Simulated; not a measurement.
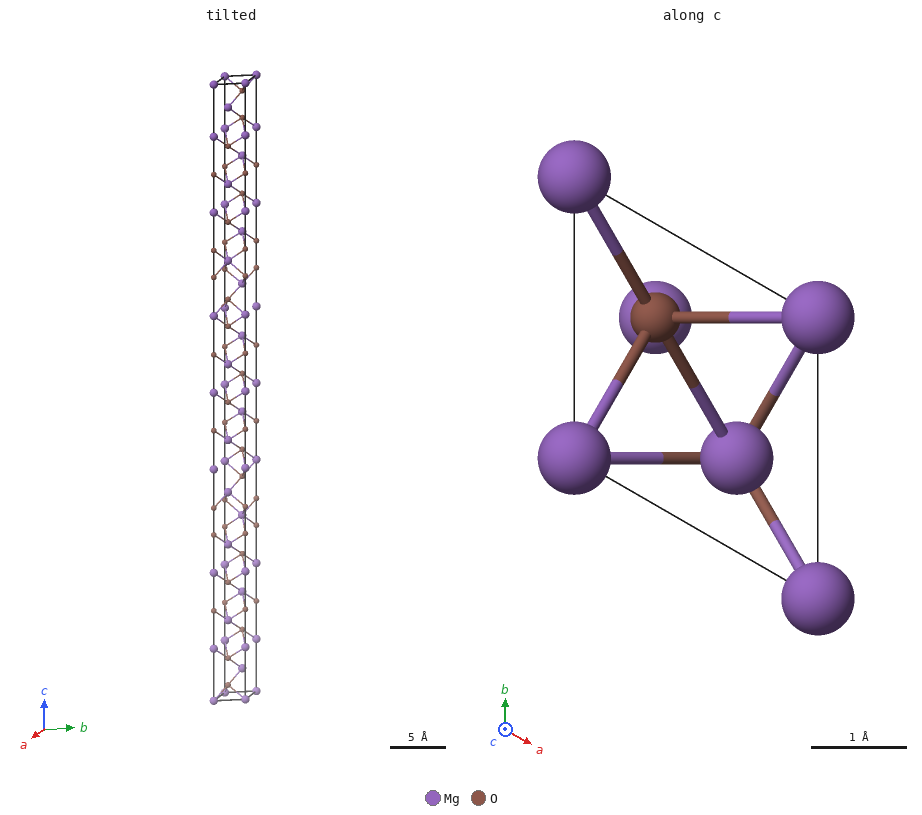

Ball-and-stick drawing of the structure, looking slightly off an axis and along the c axis. Lines trace the edges of the conventional unit cell.

MgO, space group R-3m (No. 166), a = 2.961 Å, b = 2.961 Å, c = 59.240 Å, α = 90.00°, β = 90.00°, γ = 120.00°. The initial geometry was a structure listed in the Materials Project. Earlier steps of the study, as a rule a relaxation of our own, may have changed the cell and positions, so they can lie some per cent off the listed ones. A calculation with the program used it as input.

This one geometry was computed with an electronic-structure code (DFT, plane waves, PAW) at four levels of theory: r2SCAN, PBE0, PBE and HSE06. It was relaxed beforehand with r2SCAN.

Which level gives the highest pressure at this volume, and what does that say about its equilibrium volume?

Highest: PBE (5.5 GPa), which points to the largest equilibrium volume. Lowest, with the smallest volume: r2SCAN (0.0 GPa), PBE0 (-0.3 GPa) and HSE06 (-0.4 GPa). Levels within 0.5 GPa of each other can't be told apart.

How does the band gap change with the level of theory?

PBE: a gap of 4.17 eV, indirect; r2SCAN: a gap of 4.99 eV, indirect; HSE06: a gap of 5.84 eV, indirect; PBE0: a gap of 6.57 eV, indirect.

Collect the results in a table.

| level | cutoff (eV) | k-mesh of the run's cell | gap (eV) | pressure (GPa) |
| --- | --- | --- | --- | --- |
| r2SCAN | 500 | 10×10×10 | 4.99 | 0.0 |
| PBE0 | 420 | 6×6×6 | 6.57 | -0.3 |
| PBE | 420 | 10×10×10 | 4.17 | 5.5 |
| HSE06 | 420 | 6×6×6 | 5.84 | -0.4 |

Gaps are taken on the k-mesh, the band path or extra points of each run.

Wall-clock times with 16 atoms in the input: r2SCAN single point, 6.5 s; PBE band structure, 7.4 s; PBE0 single point, 3.2 min; HSE06 single point, 3.4 min. They ran on one NVIDIA H100 GPU, with 2 threads of AMD EPYC 7R13 (Zen 3). Each time covers all that its run computed. The hosts were shared, and the program was a development build.
